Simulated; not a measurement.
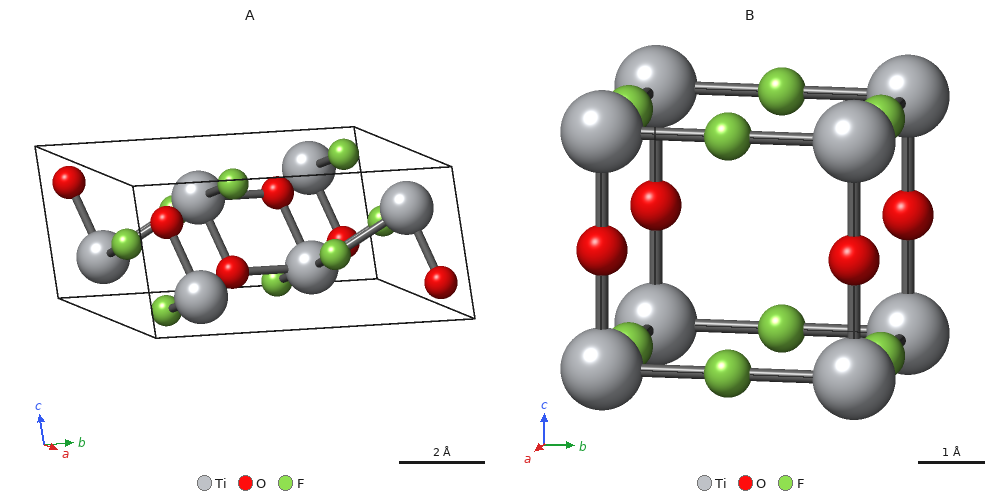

Two structures of TiOF$_{2}$, each relaxed to rest (conventional cells in solid outline, small ones repeated, not to one scale). Method: DFT PBE, scalar-relativistic, plane waves, PAW, without spin polarisation.

> Which two forms are compared?

A: 16 atoms a cell on a base-centred monoclinic lattice, C2/c. B: 4 atoms a cell on a primitive tetragonal lattice, P4/mmm.

> What is the energy order of the two?

B is lower, by 50 meV/atom at this level of theory (energies at zero smearing). Volumes: A 11.0, B 14.4 Å³/atom.

One or both may be structure types tried for this composition rather than known phases.

Of two timed runs behind this (PBE cell relaxation), the shorter took 14 s of wall time and the longer 2.3 min, on one thread of Arm Neoverse V2 or Intel Xeon 6975P-C (Granite Rapids). Shared hosts; development build.
